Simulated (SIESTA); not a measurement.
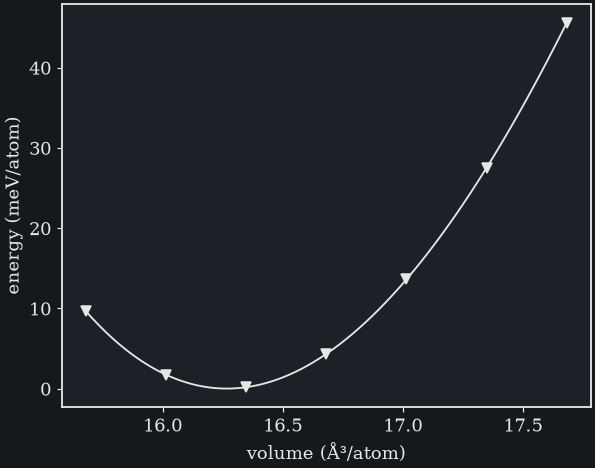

The figure shows the energy against volume for TiNCl, space group Pmmn (No. 59).

Cell as given: a = 3.258 Å, b = 3.937 Å, c = 7.803 Å, α = 90.00°, β = 90.00°, γ = 90.00°; 6 atoms.

Method: DFT in numerical atomic orbitals with pseudopotentials, no spin polarisation; energies at scaled volumes of the given cell, shape and fractions fixed, counted from the fit's minimum, third-order Birch-Murnaghan fit (SIESTA 5.4.2). Level: LDA.

- k mesh: 6×5×3
- occupations: Fermi–Dirac
- smearing width: 0.05 eV
- potentials: PseudoDojo 0.4 standard, converted to PSML, two zetas on semicore shells
- program settings: basis DZP, mesh cutoff 800 Ry

This calculation gives: equilibrium volume 16.27 Å³/atom and bulk modulus 137 GPa.

Now the level changes from LDA to PBEsol. What happens?

The equilibrium volume rises from 16.27 to 16.69 Å³/atom (+2.6 %) and the bulk modulus falls from 137 to 128 GPa (−6.6 %).

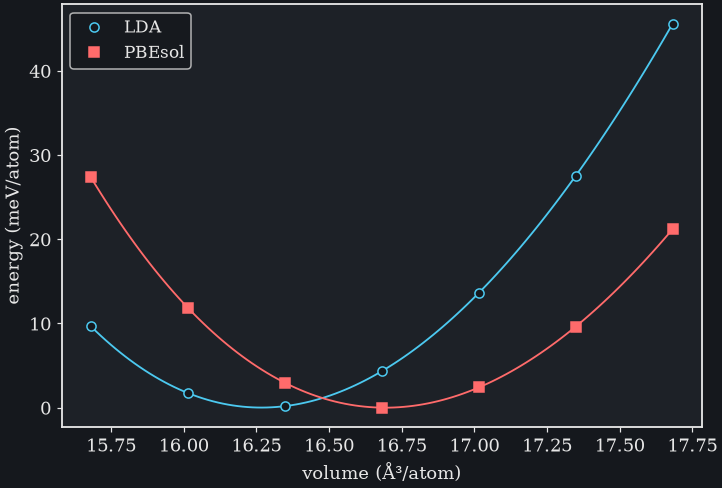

The two results together.

For both, limits of the calculation: mulliken charges of long orbitals; shape and atomic fractions are frozen while scaling, which makes layered, chain and framework solids too stiff.

V0 and the bulk modulus come from third-order Birch–Murnaghan fits.

Wall-clock times with 6 atoms in the input: LDA single point (7 runs), 97 s to 1.8 min each; PBEsol single point (7 runs), 1.7 to 1.9 min each; LDA equation of state, 12 min; PBEsol equation of state, 12 min. They ran on one thread of Arm Neoverse V1. This isn't a like-for-like benchmark. The hosts were shared with other jobs.
